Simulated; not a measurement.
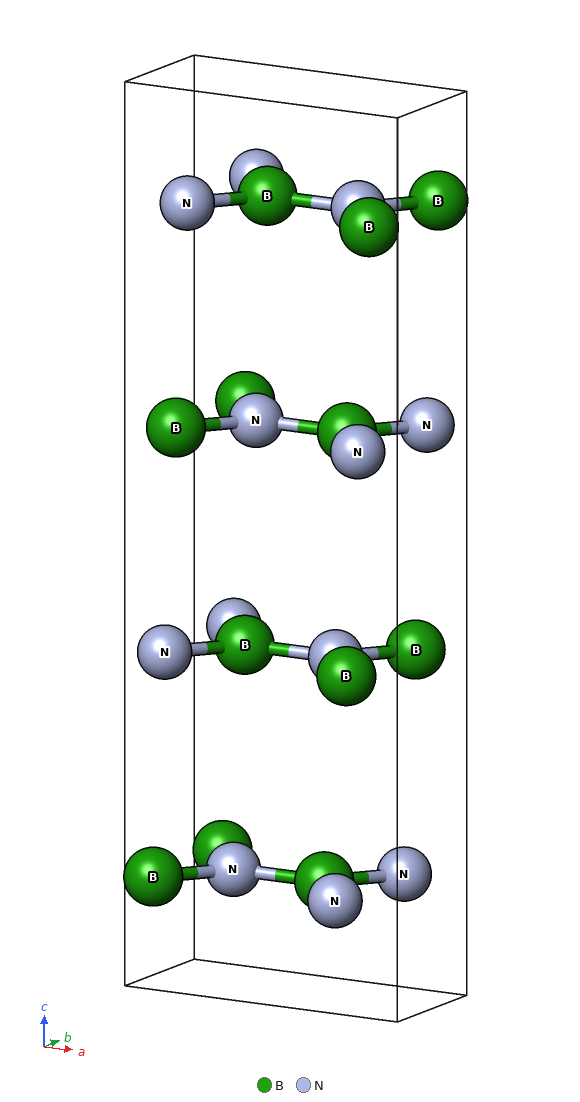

An orthographic ball-and-stick view of the structure, slightly off an axis. One conventional unit cell is framed, with atoms on its boundary repeated.

The cell is given by a = 4.34 Å, b = 2.50 Å, c = 13.34 Å, α = 90.00°, β = 93.11°, γ = 90.00°.

The composition is BN.

Q: State the lattice type.

A: Base-centred monoclinic.

Q: Which space group does it belong to?

A: C2/m (No. 12), with B on 4i, B on 4i, N on 4i and N on 4i.

Q: How many neighbours does B have, and of what kind?

A: Each B has three N in a trigonal planar arrangement at about 1.4 Å.

Q: How many neighbours does N have, and of what kind?

A: Each N has three B in a trigonal planar arrangement at about 1.4 Å.

Q: What kind of network do the bonds form?

A: The contacts within bonding distance build BN layers parallel to (001).

Provenance: a structure as deposited in the Crystallography Open Database. The cell was then strained or its atoms displaced on purpose. A calculation with the program used it as input.

Run time: the PBE+D3(BJ) single point behind this (8 atoms in its input) needed 1.8 s of wall time on 2 threads of Intel Xeon Platinum 8488C (Sapphire Rapids), with a peak memory of 0.44 GiB. The host was shared with other jobs. The program was a development build.
